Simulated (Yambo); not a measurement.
System: zincblende AlP, space group F-43m (No. 216), 2 atoms in the primitive cell; cubic a = 5.451 Å. Starting point: LDA, PseudoDojo 0.4.1 SR LDA standard, no spin polarisation, no spin-orbit coupling, 6×6×6 k mesh, 653 eV cutoff, fixed occupations (Yambo 5.3.0). Many-body step: G0W0 with frequency dependence of W plasmon pole, bands in the response 154, bands in the self-energy 154, cutoff of the response matrix 8 Ry and cutoff of exchange and Vxc 48 Ry.

In LDA the smallest gap over these k points is 1.44 eV, with direct gaps of 3.13 eV at Γ and 3.57 eV at X.

What does G0W0 give?

Answer. Over the k points that were corrected, the smallest gap goes from 1.44 eV in LDA (Γ to X) to 2.43 eV in G0W0 (Γ to X), a change of +0.99 eV (+68 %). Counted from the valence top, the lowest empty level moves by +0.99 eV at Γ and +0.99 eV at X: a spread of 0.00 eV on a mean of 0.99 eV, so one scissor shift describes this level well. Only one empty level a point was corrected, so a higher one could drop under them. The quasiparticle weight (renormalisation factor) lies between 0.76 and 0.80 for the top filled and first empty levels.

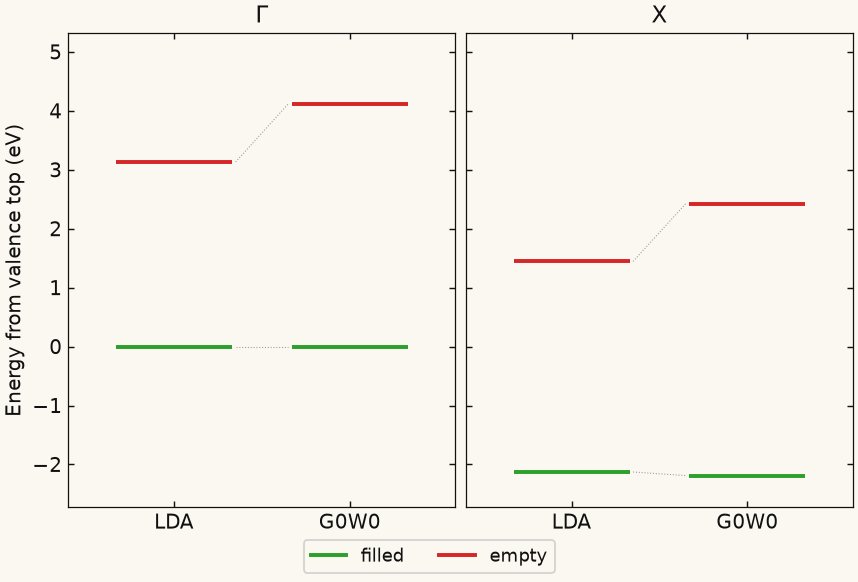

Levels at Γ and X in LDA and in G0W0, each set counted from its own valence top. Only the states that were corrected are drawn, so degenerate partners can be missing.

```
k point  LDA direct gap (eV)  G0W0 direct gap (eV)
      Γ                 3.13                  4.12
      X                 3.57                  4.62
```

The k mesh is thin for GW. Bands, cutoffs and mesh are finite, so these values aren't at the basis limit.

The Yambo run behind this (2 atoms in its input) took 11 min of wall time on one thread of AMD EPYC 7R43 (Zen 3). The host was shared with other jobs, which can slow a run. The ground-state run before it isn't counted.
